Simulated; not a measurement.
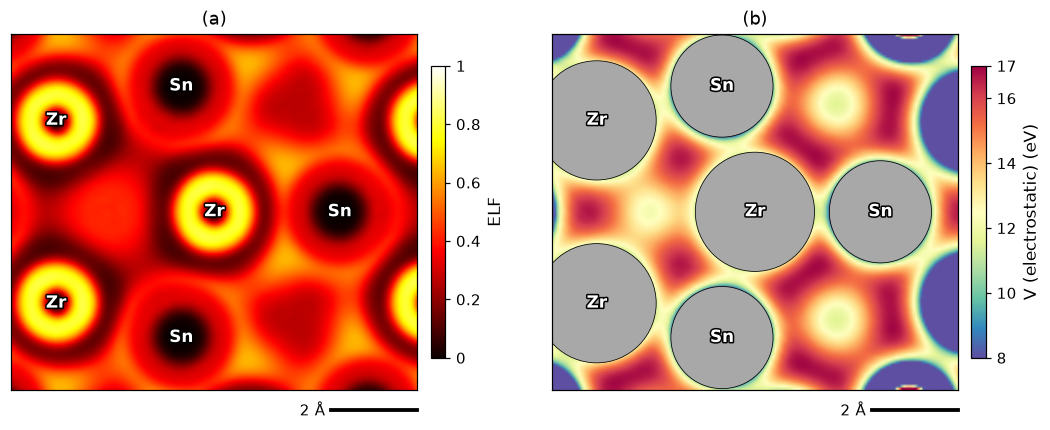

*Zr₅Sn₄. (a) ELF; (b) electrostatic potential energy of an electron on the (001) plane of the conventional cell. Grey discs cover the atomic cores in the potential map.*

Space group P6₃/mcm; a cell that goes back to a database of computed crystals (as listed there, or changed since), not necessarily the ambient phase.

Theory: DFT PBEsol, scalar-relativistic, plane waves, PAW.

Core electrons are frozen (PAW), and the valence fields are smoothed inside the atomic spheres.

What do the fields say about this system?

- Atoms in the plane: Zr and Sn.
- Zr–Sn (2.91 Å): the ELF is about 0.35 at the midpoint.
- Zr–Sn (3.01 Å): the ELF is about 0.30 at the midpoint.
- The features right at Zr lie inside the PAW spheres, where the map follows smoothed inner orbitals and isn't to be read closely.
- Outside the cores the potential energy rises away from the atoms and is highest about 1.9 Å from the nearest atoms; its zero is arbitrary.

Metal or insulator at this level of theory?

It is metallic or semimetallic at this level of theory: no gap opens.

The PBEsol single point behind this (18 atoms in its input) took 56 s of wall time on 8 threads of virtual AMD Turin (Zen 5), with a peak memory of 5 GiB. Launch command: `dft run input.yaml --threads 8 --pin off --max-ram 22528MiB --backend cpu --events-out ev --progress --plain --runs-dir out`. The host was shared, and the program was a development build.
